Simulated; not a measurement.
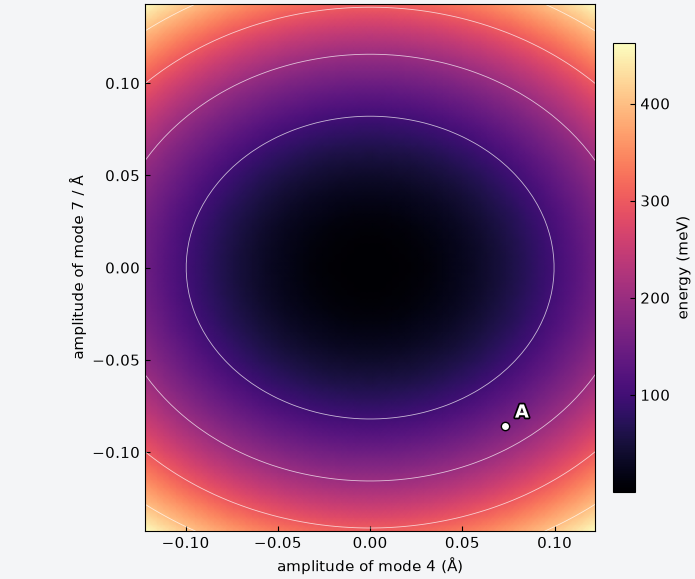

MgO (P6_3/mmc, No. 194; 4 atoms in the cell). The energy is mapped over two normal modes frozen in (zone-centre modes of the 4-atom cell of this scan). Coordinates scanned: (1) amplitude of mode 4 (288 cm⁻¹), largest displacement; (2) amplitude of mode 7 (405 cm⁻¹), largest displacement. Nothing is relaxed (the cell and all other modes fixed). The grid has 11 × 11 points; 36 points were computed and 85 follow by symmetry. Points are written as (first, second). All energies are given in meV per cell relative to the lowest grid point. Computed with DFT PBEsol, scalar-relativistic, plane waves, PAW. Settings: cutoff 520 eV, k-mesh 9×9×6 in the order of the run's cell vectors, gaussian smearing 0.05 eV, no spin polarisation.

In the figure: a smooth colour map with a few white contour lines, the point A. Between grid points the surface is interpolated.

Question: Which way does the force act at A, and how strong is it?

Answer: A, at (0.073 Å, −0.086 Å), is not a stationary point. The computed force is 1500 meV for each Å towards smaller values of the first coordinate and 2600 meV for each Å towards larger values of the second coordinate.

PAW datasets: the set soft_1.

The run behind this (4 atoms in its input) took 2.6 min on one thread of AMD EPYC 9R45 (Zen 5). The command was `dft run input.yaml --threads 1 --pin off --max-ram 2048MiB --backend cpu --events-out ev --progress --plain --runs-dir out`. The host was shared, and the program was a development build.
